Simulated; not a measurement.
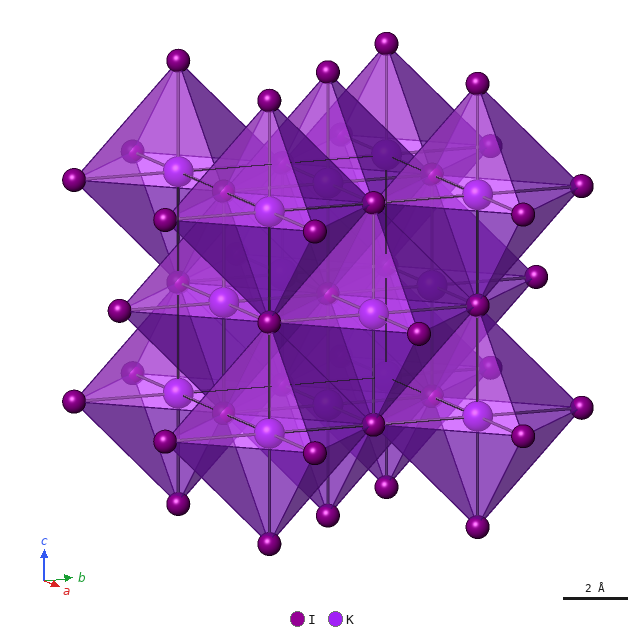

Crystal structure, polyhedral style, seen slightly off an axis. The frame is the drawn cell (a repeat of the simulation cell); atoms at its boundary are shown with their periodic copies. Some neighbours outside the box are added.

KI, a = 7.089 Å, b = 7.089 Å, c = 7.089 Å, α = 90.00°, β = 90.00°, γ = 89.03°. Strictly the space group is Immm (No. 71, within 0.01 Å). It is a distorted form of a face-centred cubic structure, space group Fm-3m (No. 225) within 0.25 Å: rock salt (NaCl type). The structure was taken from a structure based on an entry of the Crystallography Open Database. The cell was then strained or its atoms displaced on purpose. A calculation with the program used it as input.

This one geometry was computed with an electronic-structure code (DFT, plane waves, PAW) at three levels of theory: PBE, HSE06 and r2SCAN. It was relaxed with r2SCAN and then strained.

> How does the band gap change with the level of theory?

PBE: a gap of 3.92 eV, direct; r2SCAN: a gap of 4.56 eV, direct; HSE06: a gap of 4.92 eV, direct.

> Collect the results in a table.

| level | cutoff (eV) | k-mesh of the run's cell | gap (eV) | pressure (GPa) |
| --- | --- | --- | --- | --- |
| PBE | 420 | 6×6×6 | 3.92 | 0.5 |
| HSE06 | 420 | 4×4×4 | 4.92 | 0.3 |
| r2SCAN | 500 | 6×6×6 | 4.56 | 0.0 |

Gaps are taken on the k-mesh, the band path or extra points of each run.

Wall time of the runs with 2 atoms in the input: PBE single point, 0.86 s; r2SCAN single point, 1.8 s; HSE06 single point, 13 s. They ran on 4 threads of Intel Xeon 6975P-C (Granite Rapids). Launch command: `dft run input.yaml --threads 4 --pin off --max-ram 5529MiB --backend cpu --events-out ev --progress --plain --runs-dir out`. Each time covers all that its run computed. The hosts were shared, and the program was a development build.
